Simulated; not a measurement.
## Geometry relaxation of TiN

The run: geometry relaxation of TiN (Fm-3m, 2 atoms in the cell). Method and program: DFT r2SCAN, scalar-relativistic, plane waves, PAW, no spin polarisation.

The structure was made by swapping elements on the sites of another compound; it need not be a known phase. It belongs to a series of runs on one base structure; here: Hf -> Ti on all its sites, cell and atoms relaxed.

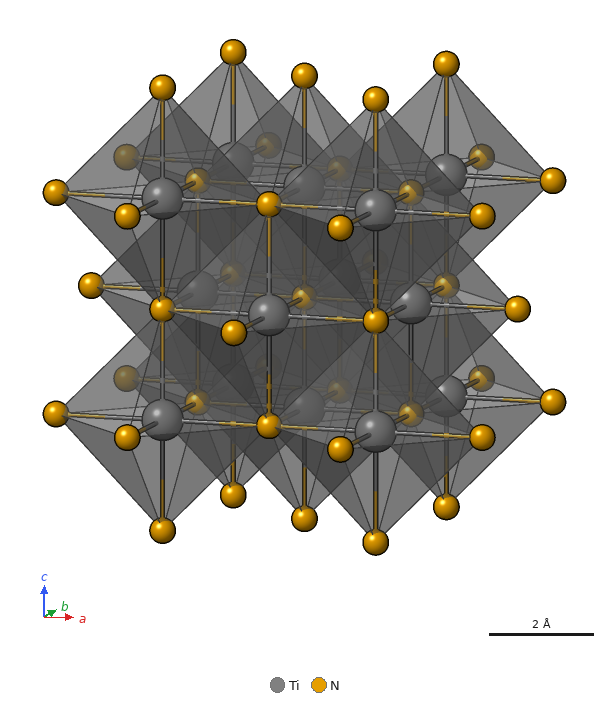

**Figure 1.** The starting structure (polyhedral view of the cell 4 times as large as that of the calculation, set on its symmetry axes, seen slightly off an axis; polyhedra are completed across the faces of the cell).

Input:
```yaml
crystal:
  lattice:
    - [0.0, 2.1705303962, 2.1705303962]
    - [2.1705303962, 0.0, 2.1705303962]
    - [2.1705303962, 2.1705303962, 0.0]
  atoms:
    - { symbol: Ti, position: [0.0, 0.0, 0.0] }
    - { symbol: "N", position: [0.5, 0.5, 0.5] }
basis:
  ecutwfc: 500
kpoints:
  mp_grid: { grid: [8, 8, 8] }
hamiltonian:
  xc: r2scan
scf:
  occupations: { method: gaussian, width: 0.1 }
output:
  forces: true
  stress: true
  eigenvalues: true
relax:
  adjacent_minimum: "off"
  f_tol: 0.05
  max_steps: 60
  cell: { stress_tol: 0.5 }
```

Launched with:
```bash
dft run input.yaml --threads 1 --pin off --max-ram 2560MiB --backend cpu --events-out ev --progress --plain --runs-dir out
```

What the program printed:
```
Engine: dft, x86_64-unknown-linux-gnu
Pseudopotentials: kind: paw
Pseudopotential: Ti, paw, valence charge 12, recommended cutoff 500 eV (meta_gga), Ti.paw
Pseudopotential: N, paw, valence charge 5, recommended cutoff 500 eV (meta_gga), N.paw
Functional definition: r2SCAN
  parameter k0 = 0.174
  parameter k1 = 0.065
  parameter a1 = 4.9479
  exchange = r2scan_x(k0 = k0, k1 = k1, a1 = a1)
  correlation = r2scan_c
Crystal: 2 atoms, lattice volume = 20.452 Å³
Basis set: ecut = 500 eV, 531 PW (Γ), exchange–correlation on 96×96×96 points (64 copies of the dense FFT grid, shifted against one another)
Bands: 13, of which v1, the nominal top of the filled ones, is band 9 counted from 1 (8 counted from 0)
Symmetry: 48 space group operations
Space group: Fm-3m (ITA 225), of the structure as read, at distance tolerance 2.7e-5 Å
k-points: 29 of 512
Non-local potential: Ti, projectors of the file, l = 0: 3, l = 1: 2, l = 2: 3, l = 3: 1
Non-local potential: N, projectors of the file, l = 0: 2, l = 1: 2, l = 2: 1
PAW form: soft (Blöchl's): semilocal exchange-correlation on the pseudo side does not see the compensation charge
PAW frozen core: Ti, regenerated for the run's functional (the file was generated under x = pbe(κ = 0.804, μ = 0.2195149727645171), c = pbe(β = 0.06672455060314922))
PAW frozen core: N, regenerated for the run's functional (the file was generated under x = pbe(κ = 0.804, μ = 0.2195149727645171), c = pbe(β = 0.06672455060314922))
PAW one-centre angular grid: Ti, 590 points (default); XC on 160 Gauss nodes
PAW one-centre angular grid: N, 302 points (default); XC on 160 Gauss nodes
Initial density: superposition of atomic densities (neutral atoms: chi_scale 0, normalization atom), corrected by the library's trained network
Initial wavefunctions: pseudopotential atomic-orbital guess
Functional: x = r2scan, c = r2scan; τ floored in thin density (d = 2e-4 eV/Å³)
SCF iter   1: F=—  HF=-2892.911628 eV  |F-HF|=—  |Δ(HF+E_count)|=         —  Δρ=1.89e-2  dr2=8.34e-2  dr2_τ=1.14e-1  ethr=1.77e-3  ⟨swp⟩=4.5  Hψ=1880  notcnv=0
preconditioner: auto → none  [metal: Δε(μ)=0.048 eV  Ē_g=9.973 eV  σ=0.100 eV  W_gap=0.25  n_scr=8 (ndim 8)  ℏωp=24.6 eV  f_vac=0.000  D(μ)=1.83/eV (n_scr^D=14)  sad-step TF]
SCF iter   2: F=—  HF=-2892.978885 eV  |F-HF|=—  |Δ(HF+E_count)|=   6.73e-2  Δρ=6.55e-3  dr2=4.23e-3  dr2_τ=1.97e-3  ethr=4.91e-4  ⟨swp⟩=2.0  Hψ=861  notcnv=0  defer=11
SCF iter   3: F=—  HF=-2892.979990 eV  |F-HF|=—  |Δ(HF+E_count)|=   1.11e-3  Δρ=3.22e-3  dr2=7.88e-4  dr2_τ=1.08e-4  ethr=2.49e-5  ⟨swp⟩=2.0  Hψ=407  notcnv=0  defer=11
SCF iter   4: F=—  HF=-2892.980367 eV  |F-HF|=—  |Δ(HF+E_count)|=   3.77e-4  Δρ=1.01e-3  dr2=1.45e-4  dr2_τ=1.08e-5  ethr=4.63e-6  ⟨swp⟩=2.6  Hψ=500  notcnv=0  defer=11
SCF iter   5: F=—  HF=-2892.980398 eV  |F-HF|=—  |Δ(HF+E_count)|=   3.08e-5  Δρ=2.55e-4  dr2=1.08e-5  dr2_τ=4.65e-7  ethr=8.53e-7  ⟨swp⟩=2.2  Hψ=559  notcnv=0  defer=11
SCF iter   6: F=—  HF=-2892.980404 eV  |F-HF|=—  |Δ(HF+E_count)|=   6.08e-6  Δρ=3.41e-5  dr2=2.76e-7  dr2_τ=3.45e-8  ethr=6.36e-8  ⟨swp⟩=2.0  Hψ=499  notcnv=0  defer=11
SCF iter   7: F=-2892.980404 eV  HF=-2892.980404 eV  |F-HF|=1.30e-9  |Δ(HF+E_count)|=   3.40e-8  Δρ=3.18e-6  dr2=1.02e-9  dr2_τ=2.19e-10  ethr=5.88e-10  ⟨swp⟩=5.9  Hψ=1405  notcnv=0
SCF 1 converged in 7 iterations: F = -2892.980404 eV  dr2 = 1.02e-9
  greatest PAW one-centre occupation: 1.001 electrons in one spin orbital (limit 2), on the Ti atom at site 0 (counted from 0), in its partial waves of l = 1
relax step   1: F+E_penalty+E_count = -2892.98040430 eV  Δ(F+E_penalty+E_count) = +0.000e0 eV  max|allowed force component| = 6.837e-30 eV/Å  Δτ_max = 0.0000 Å  P = -18.946 GPa  Ω = 20.452 Å³  (7 SCF iters, dr2 threshold 1.00e-7 eV, accepted)
Crystal: 2 atoms, lattice volume = 19.094 Å³
Initial density: handed on by an earlier stage of this run
Initial wavefunctions: those handed on with the density
iter 1 solved again at ethr=1.20e-4 eV; its pass at ethr=3.10e-3 eV (dr2=2.03e-2 eV) is discarded
SCF iter   1: F=—  HF=-2892.988882 eV  |F-HF|=—  |Δ(HF+E_count)|=         —  Δρ=9.83e-3  dr2=2.04e-2  dr2_τ=5.80e-2  ethr=1.20e-4  ⟨swp⟩=1.0  Hψ=2236  notcnv=0
preconditioner: auto → none  [metal: Δε(μ)=0.061 eV  Ē_g=10.373 eV  σ=0.100 eV  W_gap=0.32  n_scr=8 (ndim 8)  ℏωp=25.5 eV  f_vac=0.000  D(μ)=1.73/eV (n_scr^D=14)]
SCF iter   2: F=—  HF=-2893.076476 eV  |F-HF|=—  |Δ(HF+E_count)|=   8.76e-2  Δρ=8.44e-3  dr2=1.35e-2  dr2_τ=2.40e-3  ethr=1.20e-4  ⟨swp⟩=2.0  Hψ=754  notcnv=0
SCF iter   3: F=—  HF=-2893.073852 eV  |F-HF|=—  |Δ(HF+E_count)|=   2.62e-3  Δρ=1.97e-3  dr2=7.73e-4  dr2_τ=4.16e-5  ethr=7.92e-5  ⟨swp⟩=2.1  Hψ=619  notcnv=0
SCF iter   4: F=—  HF=-2893.074395 eV  |F-HF|=—  |Δ(HF+E_count)|=   5.43e-4  Δρ=2.93e-3  dr2=1.85e-3  dr2_τ=1.26e-4  ethr=4.55e-6  ⟨swp⟩=2.2  Hψ=693  notcnv=0
SCF iter   5: F=—  HF=-2893.074041 eV  |F-HF|=—  |Δ(HF+E_count)|=   3.54e-4  Δρ=4.37e-4  dr2=4.32e-5  dr2_τ=8.09e-7  ethr=4.55e-6  ⟨swp⟩=2.0  Hψ=502  notcnv=0
SCF iter   6: F=—  HF=-2893.074038 eV  |F-HF|=—  |Δ(HF+E_count)|=   3.19e-6  Δρ=1.55e-4  dr2=5.25e-6  dr2_τ=2.77e-7  ethr=2.54e-7  ⟨swp⟩=1.2  Hψ=400  notcnv=0
SCF iter   7: F=-2893.074037 eV  HF=-2893.074037 eV  |F-HF|=1.13e-7  |Δ(HF+E_count)|=   8.02e-7  Δρ=2.87e-5  dr2=1.77e-7  dr2_τ=7.69e-9  ethr=1.18e-9  ⟨swp⟩=3.2  Hψ=1428  notcnv=0
SCF 2 converged in 7 iterations: F = -2893.074037 eV  dr2 = 1.77e-7
  greatest PAW one-centre occupation: 1.002 electrons in one spin orbital (limit 2), on the Ti atom at site 0 (counted from 0), in its partial waves of l = 1
relax step   2: F+E_penalty+E_count = -2893.07403691 eV  Δ(F+E_penalty+E_count) = -9.363e-2 eV  max|allowed force component| = 5.045e-30 eV/Å  Δτ_max = 0.0000 Å  P = -1.899 GPa  Ω = 19.094 Å³  energy of the carried Pulay correction = +8.607e-4 eV  (7 SCF iters, dr2 threshold 2.00e-7 eV, accepted)
Crystal: 2 atoms, lattice volume = 18.954 Å³
iter 1 solved again at ethr=1.52e-6 eV; its pass at ethr=3.10e-3 eV (dr2=2.59e-4 eV) is discarded
SCF iter   1: F=—  HF=-2893.073958 eV  |F-HF|=—  |Δ(HF+E_count)|=         —  Δρ=1.10e-3  dr2=2.54e-4  dr2_τ=7.14e-4  ethr=1.52e-6  ⟨swp⟩=1.3  Hψ=1986  notcnv=0
preconditioner: auto → none  [metal: Δε(μ)=0.062 eV  Ē_g=10.327 eV  σ=0.100 eV  W_gap=0.33  n_scr=8 (ndim 8)  ℏωp=25.6 eV  f_vac=0.000  D(μ)=1.71/eV (n_scr^D=14)]
SCF iter   2: F=—  HF=-2893.074889 eV  |F-HF|=—  |Δ(HF+E_count)|=   9.31e-4  Δρ=9.30e-4  dr2=1.63e-4  dr2_τ=2.91e-5  ethr=1.49e-6  ⟨swp⟩=2.0  Hψ=624  notcnv=0
SCF iter   3: F=—  HF=-2893.074856 eV  |F-HF|=—  |Δ(HF+E_count)|=   3.30e-5  Δρ=2.22e-4  dr2=9.45e-6  dr2_τ=5.12e-7  ethr=9.59e-7  ⟨swp⟩=2.2  Hψ=498  notcnv=0
SCF iter   4: F=—  HF=-2893.074863 eV  |F-HF|=—  |Δ(HF+E_count)|=   6.59e-6  Δρ=3.25e-4  dr2=2.15e-5  dr2_τ=1.53e-6  ethr=5.56e-8  ⟨swp⟩=2.0  Hψ=601  notcnv=0
SCF iter   5: F=—  HF=-2893.074858 eV  |F-HF|=—  |Δ(HF+E_count)|=   4.65e-6  Δρ=5.33e-5  dr2=6.10e-7  dr2_τ=1.43e-8  ethr=5.56e-8  ⟨swp⟩=2.0  Hψ=502  notcnv=0
SCF iter   6: F=-2893.074858 eV  HF=-2893.074858 eV  |F-HF|=4.27e-8  |Δ(HF+E_count)|=   7.90e-8  Δρ=1.68e-5  dr2=5.91e-8  dr2_τ=3.23e-9  ethr=1.18e-9  ⟨swp⟩=5.0  Hψ=1520  notcnv=0
SCF 3 converged in 6 iterations: F = -2893.074858 eV  dr2 = 5.91e-8
relax step   3: F+E_penalty+E_count = -2893.07485787 eV  Δ(F+E_penalty+E_count) = -8.210e-4 eV  max|allowed force component| = 3.208e-29 eV/Å  Δτ_max = 0.0000 Å  P = +0.248 GPa  Ω = 18.954 Å³  energy of the carried Pulay correction = +9.530e-4 eV  (6 SCF iters, dr2 threshold 2.00e-7 eV, accepted)
Initial wavefunctions: pseudopotential atomic-orbital guess (no wavefunctions were taken with the density)
iter 1 solved again at ethr=6.29e-9 eV; its pass at ethr=3.10e-3 eV (dr2=1.07e-6 eV) is discarded
SCF iter   1: F=—  HF=-2893.073943 eV  |F-HF|=—  |Δ(HF+E_count)|=         —  Δρ=2.09e-4  dr2=8.35e-7  dr2_τ=7.51e-6  ethr=6.29e-9  ⟨swp⟩=2.6  Hψ=2851  notcnv=0
preconditioner: auto → none  [metal: Δε(μ)=0.061 eV  Ē_g=10.314 eV  σ=0.100 eV  W_gap=0.32  n_scr=8 (ndim 8)  ℏωp=25.6 eV  f_vac=0.000  D(μ)=1.71/eV (n_scr^D=14)]
SCF iter   2: F=—  HF=-2893.073945 eV  |F-HF|=—  |Δ(HF+E_count)|=   2.20e-6  Δρ=1.04e-4  dr2=2.47e-7  dr2_τ=3.18e-7  ethr=4.91e-9  ⟨swp⟩=2.6  Hψ=574  notcnv=0
SCF iter   3: F=—  HF=-2893.073946 eV  |F-HF|=—  |Δ(HF+E_count)|=   7.07e-7  Δρ=5.50e-5  dr2=6.11e-7  dr2_τ=5.97e-8  ethr=1.45e-9  ⟨swp⟩=2.7  Hψ=576  notcnv=0
SCF iter   4: F=-2893.073946 eV  HF=-2893.073946 eV  |F-HF|=1.10e-9  |Δ(HF+E_count)|=   1.24e-7  Δρ=4.13e-6  dr2=1.36e-9  dr2_τ=8.24e-10  ethr=1.18e-11  ⟨swp⟩=3.2  Hψ=1532  notcnv=0
SCF 4 converged in 4 iterations: F = -2893.073946 eV  dr2 = 1.36e-9
relax step   4: F+E_penalty+E_count = -2893.07394580 eV  Δ(F+E_penalty+E_count) = +9.121e-4 eV  max|allowed force component| = 2.025e-29 eV/Å  Δτ_max = 0.0000 Å  P = +0.240 GPa  Ω = 18.954 Å³  stress off target by 2.40e-1 GPa  SCF on the basis re-selected at this cell (its energy is not comparable with the rows above)  (4 SCF iters)
```

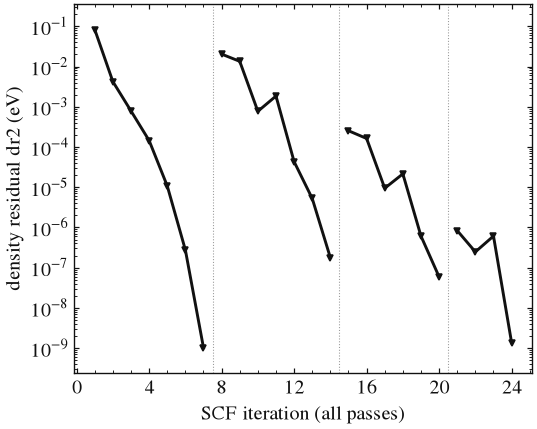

**Figure 2.** Convergence of the self-consistent field: density residual dr2 against the SCF iteration. The dotted lines part the SCF passes of the relaxation: geometry steps, rejected trials and re-solves on a re-selected basis. The passes take 7, 7, 6 and 4 iterations.

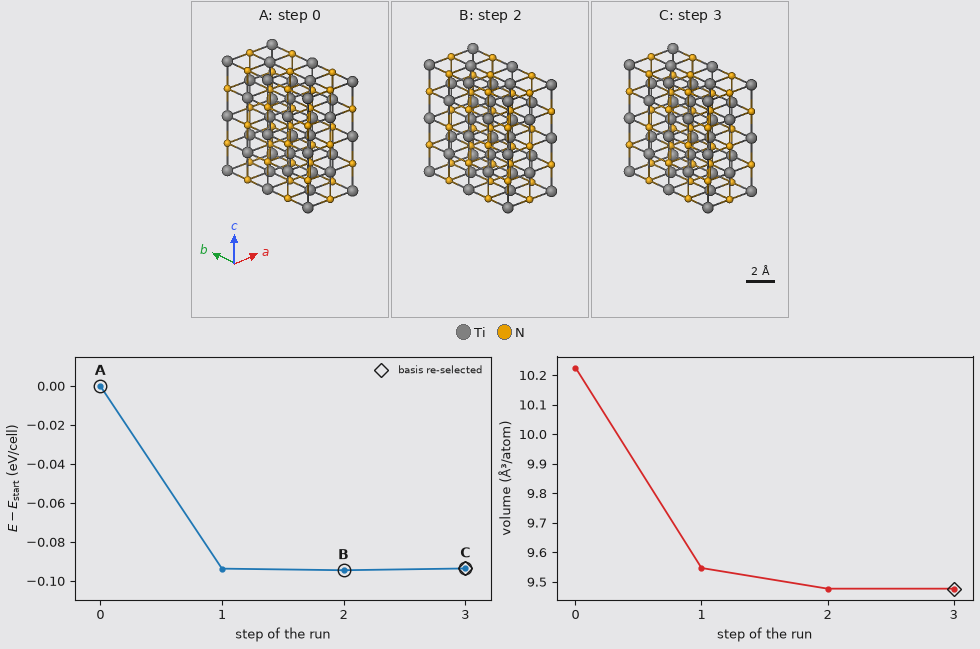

**Figure 3.** Frames of the relaxation (ball-and-stick view of the cell 4 times as large as that of the calculation, set on its symmetry axes, repeated 1 × 2 × 2, seen at an oblique angle) above the curves, on which the letters mark them (the first geometry is step 0 here and step 1 in the log).

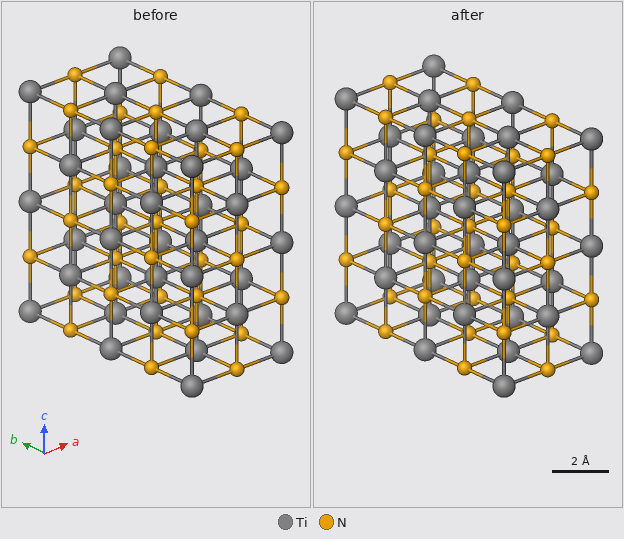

**Figure 4.** Before (left) and after (right) the relaxation, at one scale (ball-and-stick view of the cell 4 times as large as that of the calculation, set on its symmetry axes, repeated 1 × 2 × 2, seen at an oblique angle). After 2 geometry steps the energy has fallen by 94.5 meV per cell of the calculation. All forces vanish by symmetry, so only the cell relaxes. The pressure goes from −18.95 to 0.24 GPa. The atoms keep their places relative to the cell (all moves are under 0.005 Å). The drawn cell changes as follows: a = b = c 4.341 → 4.232 Å (−2.5 %); the volume changes by −7.3 %. Among the contacts that change: Ti1–N2 2.171 → 2.116 Å. The space group stays Fm-3m (No. 225). A last SCF at the same geometry on a re-selected plane-wave basis shifts the energy by +0.9 meV per cell of the calculation. (Atoms are counted from 1 in the order of the input.)

```
basis re-selected at this cell: Δ(F+E_penalty+E_count) = +9.121e-4 eV, ΔP = -0.008 GPa vs the last step (what re-selecting the basis moved, of the pressure what is left beyond the Pulay correction that the steps carried, after the strain that the cell walked since its last selection, with what the two solves' SCF thresholds leave and, on support functions, any second-order correction that the steps lacked; it is no measure of the basis error at this ecutwfc). This SCF's stress stands 2.40e-1 GPa from its target on what of the cell is left free (relax.cell.stress_tol is 5.00e-1 GPa) and its largest allowed force component is 2.02e-29 eV/Å (relax.f_tol is 5.00e-2 eV/Å): within both
SCF converged after 4 iterations
Free energy (F): -2893.073946 eV
Harris-Foulkes:  -2893.073946 eV  (|F-HF|=1.10e-9)
Internal energy: -2893.065409 eV  (E = F + TS)
E sigma→0 (E₀):  -2893.069677 eV
Entropy (-TS):   -0.008537 eV (-4.269 meV/atom)
Fermi energy:    17.444104 eV
--- Per-component energies (eV) ---
  E_band       = -105.693393
  E_kinetic    = 408.012815
  E_local      = -782.296315  (includes V_loc(G=0)·N_el)
  E_nonlocal   = 50.293389
  E_hartree    = 311.917090
  E_xc         = -155.221590
  E_vxc        = -220.851745  (∫ρ·V_xc dr)
  E_paw        = -1184.939053  (= ΣΔE_a)
  E_vpaw       = -198.628225  (= ΣTr[D̂ρ^β])
  E_aug_tail   = 0.000097  (compensation charges beyond the density's cutoff)
  E_vtau       = 13.942065  (kinetic-family band-sum trace: ∫τ·v_τ [+ j·A + Jᵃ·Aᵃ] dr)
  E_ewald      = -1540.548820
  E_core_change = -0.283022  (= ΣΔE_core)
  E_smearing   = -0.008537  (= −TS)
  E_closure    = -0.000000  (closes the sum)
  Σ components = -2893.073946   (vs F -2893.073946, Δ=0.00e0)
--- Forces (eV/Å), atoms counted from 1 ---
  atom   1  Ti     0.00000000    -0.00000000     0.00000000
  atom   2  N     -0.00000000    -0.00000000     0.00000000
  max |Σ_I F_I| component: 2.68e-29 eV/Å
--- Stress (GPa, compression-positive) ---
        0.240054      -0.000000      -0.000000
       -0.000000       0.240054      -0.000000
       -0.000000      -0.000000       0.240054
  P = ⅓ Tr σ = 0.2401 GPa (2.401 kbar)
--- Band table (eV; the first three rows and the last of 29) ---
  k-point 0: bands = ["-42.9331", "-17.8551", "-17.8551", "-17.8551", "-0.9057", "15.0477", "15.0477", "15.0477", "16.8023", "16.8023", "16.8023", "18.0580", "18.0580"]
  k-point 1: bands = ["-42.9185", "-17.9584", "-17.8630", "-17.8630", "-0.5993", "13.6729", "14.0560", "14.0560", "17.1685", "17.1685", "17.3945", "19.2058", "19.2058"]
  k-point 2: bands = ["-42.8831", "-18.2010", "-17.8822", "-17.8822", "0.1984", "11.4768", "12.7191", "12.7191", "17.9269", "17.9269", "18.1705", "21.1470", "21.1470"]
  k-point 28: bands = ["-42.8001", "-18.2357", "-18.2357", "-18.0905", "0.9684", "11.5562", "11.5562", "11.6223", "18.3755", "18.3755", "19.8826", "20.6819", "21.4881"]
--- Relaxed structure (3 steps of the walk, 3 accepted, 1 SCFs on fresh bases) ---
  F+E_penalty+E_count = -2893.07394580 eV   max|allowed force component| = 2.025e-29 eV/Å   (the final SCF, on the basis selected at the relaxed cell)
  cell:  # Å, volume = 18.9541 Å³
    - [-1.0948083541774293e-33, 2.1162032558181485, 2.1162032558181485]
    - [2.1162032558181485, -4.331066227961252e-34, 2.1162032558181485]
    - [2.1162032558181485, 2.1162032558181485, -2.5407196874965707e-34]
  atoms:
    - { symbol: Ti, position: [-9.676052347114565e-37, 9.387214963619925e-37, 9.098377580104271e-37] }
    - { symbol: N, position: [0.5000000000000001, 0.5000000000000001, 0.5000000000000001] }
```

Trajectory as extended XYZ (Å, eV, eV/Å), 4 frames, from step=1 to step=4:
```
2
Lattice="0.0000 2.1705 2.1705 2.1705 0.0000 2.1705 2.1705 2.1705 0.0000" Properties=species:S:1:pos:R:3:forces:R:3 step=1 energy=-2892.98040 pressure_GPa=-18.95
Ti    0.0000    0.0000    0.0000    0.0000   0.0000   0.0000
N     2.1705    2.1705    2.1705    0.0000   0.0000   0.0000
2
Lattice="0.0000 2.1214 2.1214 2.1214 0.0000 2.1214 2.1214 2.1214 0.0000" Properties=species:S:1:pos:R:3:forces:R:3 step=2 energy=-2893.07404 pressure_GPa=-1.90
Ti    0.0000    0.0000    0.0000    0.0000   0.0000   0.0000
N     2.1214    2.1214    2.1214    0.0000   0.0000   0.0000
2
Lattice="0.0000 2.1162 2.1162 2.1162 0.0000 2.1162 2.1162 2.1162 0.0000" Properties=species:S:1:pos:R:3:forces:R:3 step=3 energy=-2893.07486 pressure_GPa=0.25
Ti    0.0000    0.0000    0.0000    0.0000   0.0000   0.0000
N     2.1162    2.1162    2.1162    0.0000   0.0000   0.0000
2
Lattice="0.0000 2.1162 2.1162 2.1162 0.0000 2.1162 2.1162 2.1162 0.0000" Properties=species:S:1:pos:R:3:forces:R:3 step=4 energy=-2893.07395 pressure_GPa=0.24
Ti    0.0000    0.0000    0.0000    0.0000   0.0000   0.0000
N     2.1162    2.1162    2.1162    0.0000   0.0000   0.0000
```

Summary:

| quantity | value |
| --- | --- |
| outcome | converged |
| space group (tolerance 0.01 Å) | Fm-3m (225) |
| electrons treated | 17 |
| free energy | −2893.0739 eV |
| Fermi energy | 17.444 eV |
| gap on the k-point mesh | none (metallic) |
| pressure | 0.24 GPa |
| final volume | 18.95 Å³ |
| largest force (length of the vector) at the end | under 0.001 eV/Å |
| final cell | a = 2.993 Å, b = 2.993 Å, c = 2.993 Å, α = 60.00°, β = 60.00°, γ = 60.00° |
| hardware | 1 thread of Oxide Virtual Turin-like (Zen 5), 32 GiB of memory available, shared host |
| wall time | 3.5 s |
| peak memory | 0.4 GiB |

Remarks:

The cell holds an odd number of electrons but the run has no spin polarisation.
